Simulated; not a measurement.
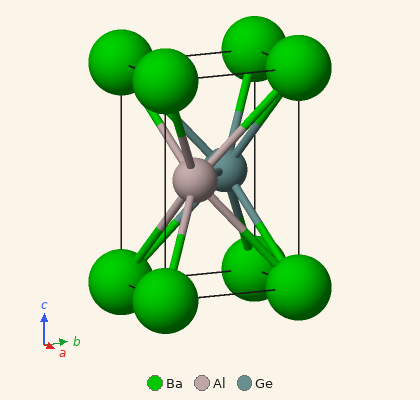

BaAlGe, space group P-6m2 (No. 187), a = 4.352 Å, b = 4.352 Å, c = 5.209 Å, α = 90.00°, β = 90.00°, γ = 120.00°. Origin: coordinates from a relaxation with DFT r2SCAN, scalar-relativistic, plane waves, PAW. Forms under 0.4 % of the area are left out. Forms are taken in the Laue class: a face and its opposite count as one form.

What shape follows from the Bravais–Friedel–Donnay–Harker rule?

Answer. The forms computed, by share of the surface:

```csv
form,faces,d (Å),share of area (%)
{100},6,3.769,59.1
{001},2,5.209,40.9
```

Widths along a, b and c stand as 1.00 : 1.00 : 0.63.

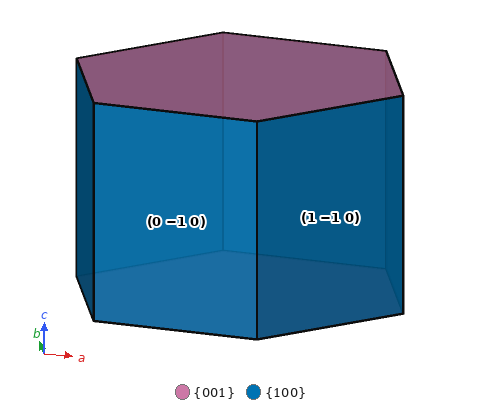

The computed shape, faces indexed. The rule is geometric and ignores bonding and growth conditions.

Run time: the r2SCAN cell relaxation behind this (3 atoms in its input) needed 33 s (wall time) on one thread of AMD EPYC 9R45 (Zen 5). The host was shared, and the program was a development build.
